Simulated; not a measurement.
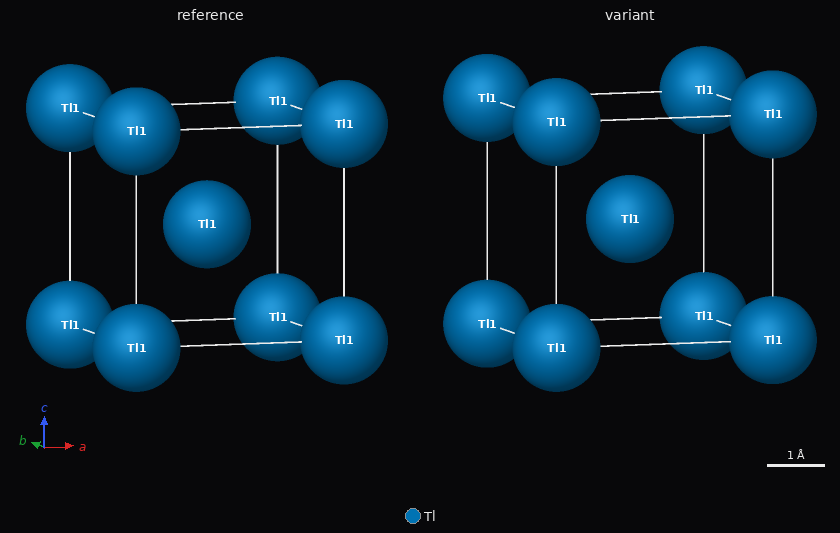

Left: a symmetric starting cell of Tl. Right: the same structure after one change, at the same scale. A spheres-only model of the conventional cell (2 times the calculation's cell), seen slightly off an axis. Lengths and directions refer to the drawn axes.

Computed with DFT PBE, scalar-relativistic, plane waves, PAW. Set-up: plane-wave cutoff 420 eV; k-point mesh 16 × 16 × 16; occupations gaussian; smearing width 0.1 eV; no spin polarisation.

Which change leads from the left to the right?

Answer. All lengths are scaled by +4.3 % (volume +13.4 %), the atoms keeping their fractional coordinates. No relaxation follows. The starting cell wasn't computed here and needn't be at equilibrium, so the pressure needn't be due to the change alone.

How do the computed properties respond?

Answer. Some distances before and after: Tl–Tl 3.362 → 3.506 Å. The space group stays Im-3m (No. 229). The pressure is −1.3 GPa (not all of it need come from the change, since the unchanged cell can be under pressure at this level too). All forces vanish by symmetry.

Time and hardware: the PBE single point behind this took 2.5 s (wall time) on one thread (processor not recorded). The program was a development build.
